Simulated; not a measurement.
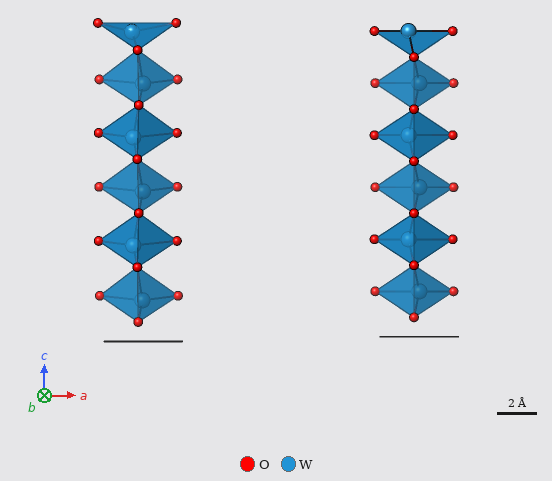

Two geometries of a slab of composition WO₃ (cut from the P4/nmm phase), drawn at one scale. One is the start of a relaxation, the other its converged end. A polyhedral model of the cell of the calculation, outlined in the plane, without the vacuum (origin shifted), seen along the b axis.

Level of theory: DFT PBE, scalar-relativistic, plane waves, PAW. Settings: plane-wave cutoff 420 eV; k-point mesh 7 × 5 × 1; occupations gaussian; smearing width 0.05 eV; no spin polarisation; dipole correction; atoms relaxed in a fixed cell; force threshold 0.02 eV/Å; at most 60 steps.

### Which of the two is the end point?

The left one is the relaxed one. Case: (1 0 0) slab, atoms relaxed. The slab is the (1 0 0) face of WO3. After 10 accepted moves (11 points after the start) the energy has fallen by 3.386 eV per cell of the calculation. The largest force component goes from 6.4 to 0.0026 eV/Å. The line search rejected the trial step at point 5 of the run, counted from 0. The atom that moves furthest relative to the layer's centre is a W atom (0.46 Å along the normal (−c)). Largest moves by element: W 0.46 Å, O 0.42 Å. The lattice vectors keep their values. Some distances before and after: O–W 1.909 → 2.164 Å, O–W 1.909 → 2.131 Å, O–W 1.909 → 1.763 Å, O–W 1.752 → 1.846 Å. Among the angles between lasting bonds that change: O–W–O 180.0° → 154.4°, W–O–W 180.0° → 154.4°, O–W–O 88.8° → 111.9°.

Cost: a run of the PBE relaxation behind this (24 atoms in its input) needed 15 min of wall time on 2 threads of Intel Xeon Platinum 8259CL (Skylake/Cascade Lake), with a peak memory of 1.5 GiB. Command: `dft run input.yaml --threads 2 --pin off --max-ram 5120MiB --backend cpu --events-out ev --progress --plain --runs-dir out`. The host was shared, so the time is rough. The program was a development build.
